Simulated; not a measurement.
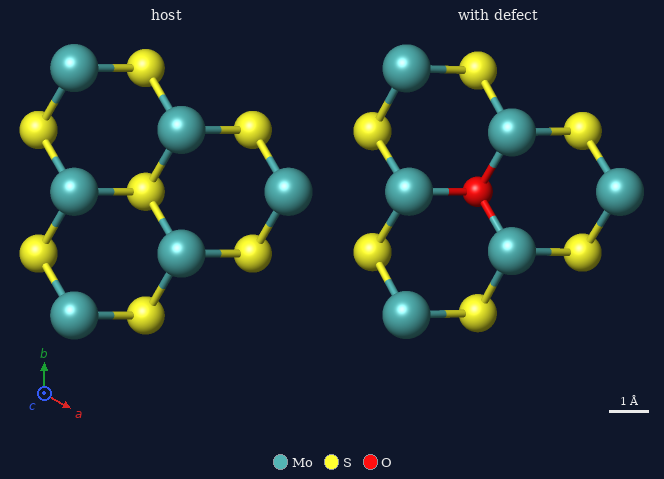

Left: perfect MoS2. Right: the same region with one point defect, after relaxing the atoms in a supercell of 39 sites. Style: ball-and-stick. Shown: the atoms within 4.6 Å of one point, in a slice 3.4 Å thick across the line of sight, along the c axis.

Level of theory: DFT PBE, scalar-relativistic, plane waves, PAW. Set-up: plane-wave cutoff 420 eV; k-point mesh 2 × 2 × 2; occupations gaussian; smearing width 0.01 eV; mesh shifted by (0.5, 0.5, 0.5); no spin polarisation. The cell is small and the k-mesh coarse, so the numbers are rough. The axes drawn are those of the host's conventional cell.

Question: What kind of defect was made?

Answer: A sulfur atom is replaced by oxygen.

The charge state of the cell is 0.

Question: What does the relaxation do around it?

Answer: In the host the S atom has 3 Mo at 2.41 Å; the O atom ends with 3 Mo at 2.07 Å. Of the host's atoms, a sulfur atom moves furthest from its site, by 0.14 Å. The O atom itself moves 0.53 Å from where it was put.

Wall times with 39 atoms in the input, where recorded: PBE single point, 65 s on 4 threads of AMD EPYC (Zen 3); PBE relaxation, 4.3 min on 4 threads of Arm Neoverse V1. This isn't a like-for-like benchmark. The machines were shared, so the times are rough. The program was a development build.
